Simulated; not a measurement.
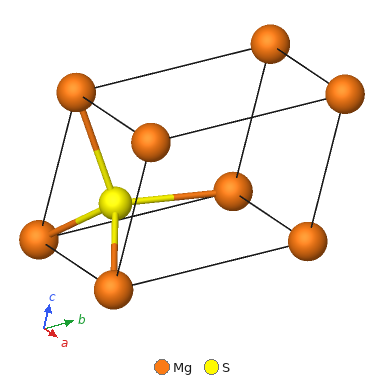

System: MgS, space group F-43m (No. 216). The picture shows the cell.

Structure:
```xyz
2
Lattice="0.0000 2.8486 2.8486 2.8486 0.0000 2.8486 2.8486 2.8486 0.0000" Properties=species:S:1:pos:R:3 pbc="T T T"
Mg    0.0000    0.0000    0.0000
S     1.4243    1.4243    1.4243
```

Calculation: proper piezoelectric stress tensor of an insulator from Berry phases at small strains, Voigt columns xx yy zz yz xz xy, Cartesian axes of the cell vectors; plane waves with PAW datasets, Γ-centred k mesh. Level: PBE, no spin polarisation.

```json
{"setting": "wave cutoff", "value": "420 eV"}
{"setting": "k mesh", "value": "8×8×8"}
{"setting": "occupations", "value": "fixed"}
{"setting": "pressure", "value": "0 GPa"}
{"setting": "ions", "value": "relaxed"}
{"setting": "strain amplitude", "value": "0.002"}
```

Describe the result: the piezoelectric tensor e in Voigt notation.

The largest components, equal in size at 0.266 C/m², are e14, e25 and e36. Three components exceed 1 % of the largest: e14 = 0.266, e25 = 0.266, e36 = 0.266 C/m².

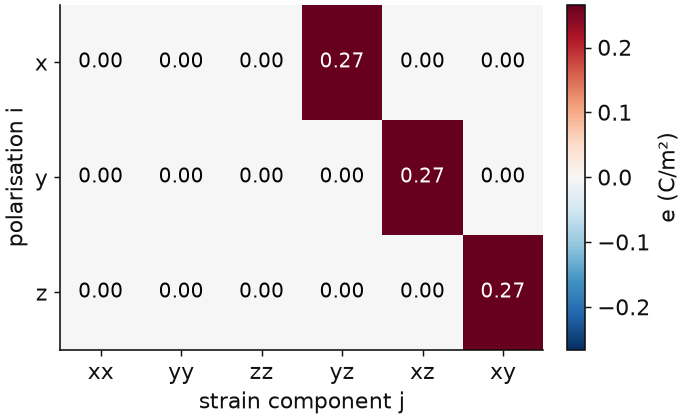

Time and hardware: the PBE elastic-constant run behind this (2 atoms in its input) took 33 s of wall time on one thread of Intel Xeon 6975P-C (Granite Rapids), with a peak memory of 0.46 GiB. The host was shared, so the time is rough. The program was a development build.
